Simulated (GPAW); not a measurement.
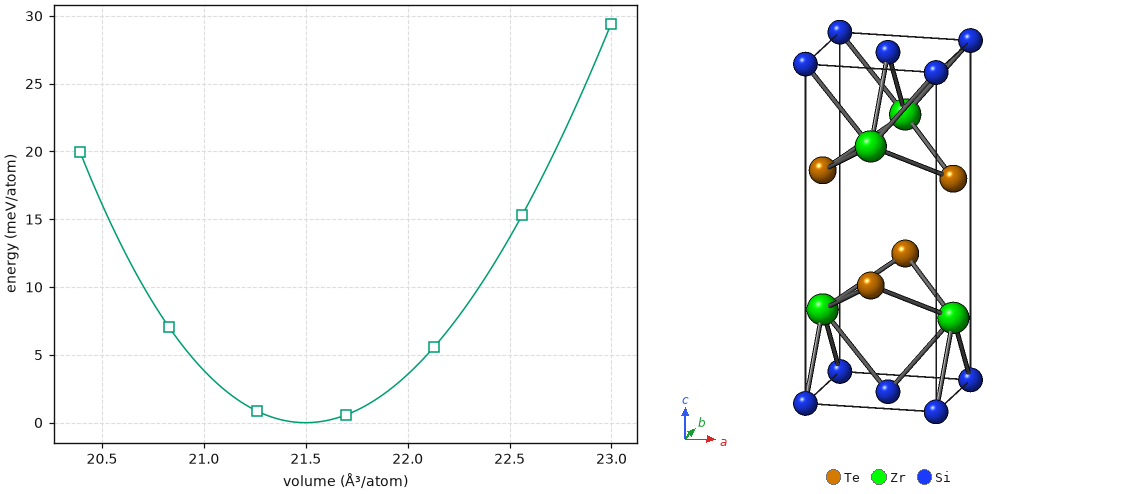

The figure shows the energy against volume for ZrSiTe, space group P4/nmm (No. 129). The conventional cell is drawn beside the plot.

Cell as given: a = 3.690 Å, b = 3.690 Å, c = 9.560 Å, α = 90.00°, β = 90.00°, γ = 90.00°; 6 atoms.

How it was computed, with GPAW 26.7.0: PAW DFT in plane waves, on a grid or in atomic orbitals, no spin polarisation; energies at scaled volumes of the given cell, shape and fractions fixed, counted from the fit's minimum, third-order Birch-Murnaghan fit. Level: vdW-DF-cx.

- k mesh: 5×5×2
- occupations: Fermi–Dirac
- smearing width: 0.05 eV
- potentials: GPAW PAW data sets (gpaw data 1.2.1)
- wave cutoff: 600 eV
- program settings: basis pw

**Give the fitted equation-of-state parameters.**

A third-order Birch–Murnaghan fit gives V0 = 21.50 Å³/atom, B0 = 102 GPa and B′ = 4.5.

Note: shape and atomic fractions are frozen while scaling, which makes layered, chain and framework solids too stiff.

The computed values:

```tsv
volume (Å³/atom)	energy (meV/atom)
20.39	19.93
20.83	7.07
21.26	0.85
21.70	0.57
22.13	5.59
22.56	15.32
23.00	29.37
```

Time and hardware: the vdW-DF-cx equation of state behind this (6 atoms in its input) took 3.7 min on one thread of AMD EPYC 7B13 (Zen 3). The host was shared, so the time is rough.
